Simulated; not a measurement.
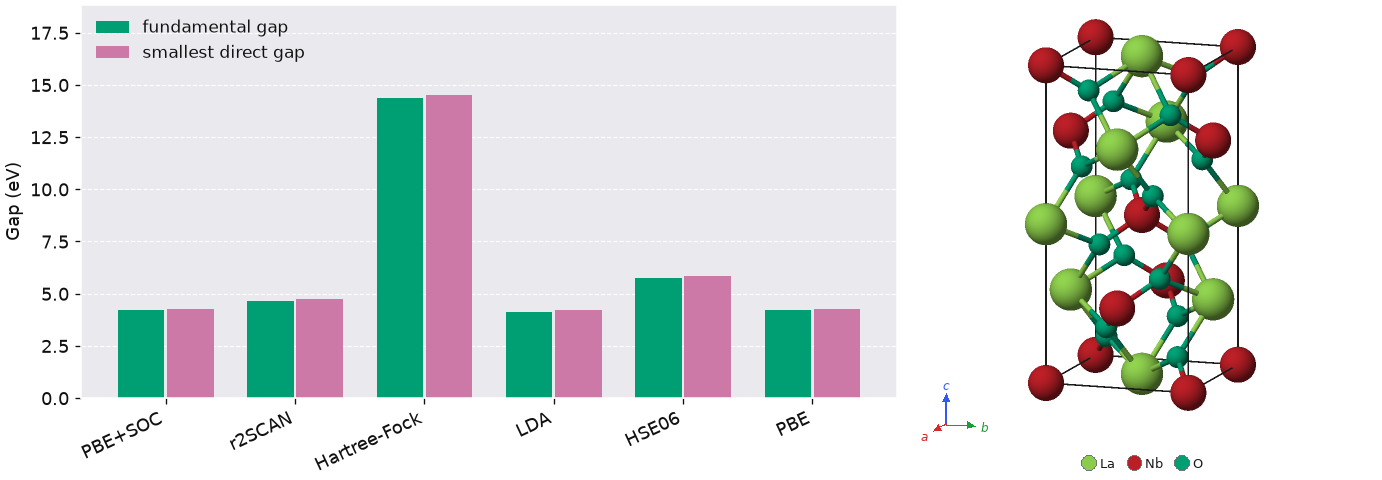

Gaps of LaNbO4, space group I4_1/a (No. 88), 12 atoms in the cell, at several levels of theory on one cell (plane waves and PAW; edges over the mesh and the special points).

Question: How does the gap depend on the level, and does its kind change?

Answer: In rising order: LDA 4.14 eV, PBE+SOC 4.20 eV, PBE 4.21 eV, r2SCAN 4.67 eV, HSE06 5.78 eV and Hartree-Fock 14.36 eV. It is indirect at every level.

Run times: 6 timed runs behind this took 8.3 s to 5.9 min of wall time each (median 41 s), on 4 threads of Intel Xeon Platinum 8488C (Sapphire Rapids). Shared hosts; development build.
